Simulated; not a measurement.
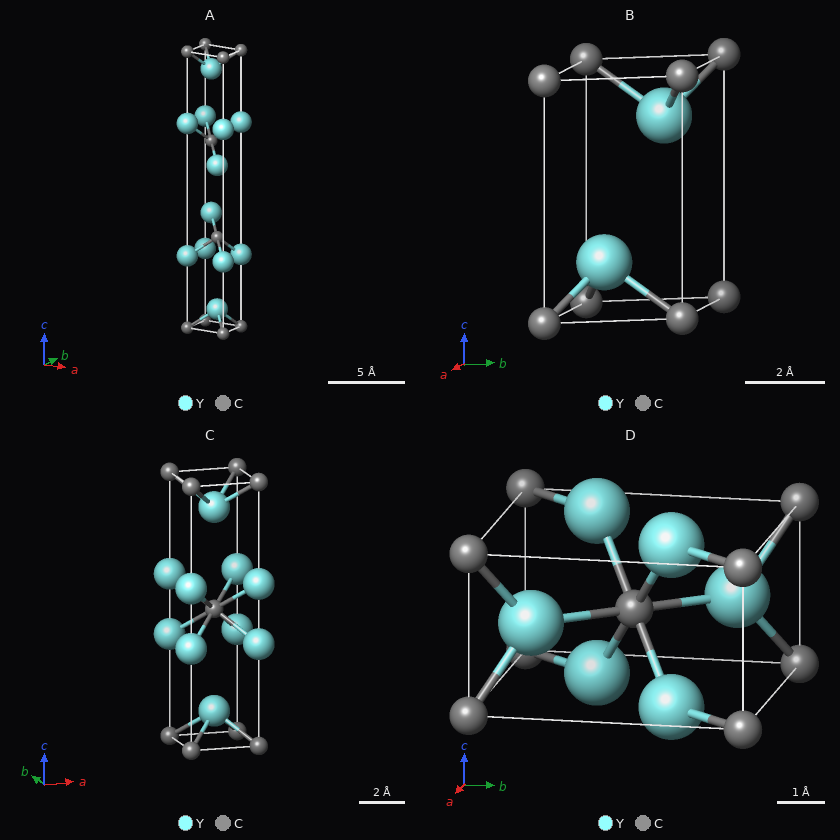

Four structures of Y$_{2}$C, each relaxed to rest (conventional cells in solid outline, small ones repeated, each panel with its own scale). Method: DFT PBE, scalar-relativistic, plane waves, PAW, without spin polarisation.

What are the structures shown?

A: 9 atoms a cell on a rhombohedral (trigonal R) lattice, R-3m; B: 3 atoms a cell on a primitive hexagonal lattice, P-3m1; C: 6 atoms a cell on a body-centred tetragonal lattice, I4/mmm; D: 6 atoms a cell on a primitive orthorhombic lattice, Pnnm.

Rank them by energy, lowest first.

A, then B (+25 meV/atom), D (+97 meV/atom) and C (+561 meV/atom), energies at zero smearing.

Collect the results in a table.

| panel | structure | E − E(lowest) (meV/atom) | volume (Å³/atom) | gap (eV) |
| --- | --- | --- | --- | --- |
| A | R-3m | 0 | 23.1 | metal |
| B | P-3m1 | 25 | 23.2 | metal |
| D | Pnnm | 97 | 21.9 | metal |
| C | I4/mmm | 561 | 20.4 | metal |

Some of these may be structure types tried for this composition rather than known phases, and the most stable form need not be among them. Gaps are taken on the k-mesh, the band path or extra points of each run.

Cost: 4 timed runs behind this (PBE cell relaxation; inputs of 3 to 6 atoms) took 99 s to 2.4 min of wall time each, on one thread of Intel Xeon 6975P-C (Granite Rapids) or Intel Xeon Platinum 8488C (Sapphire Rapids), where recorded. Some hosts were shared with other jobs. The program was a development build.
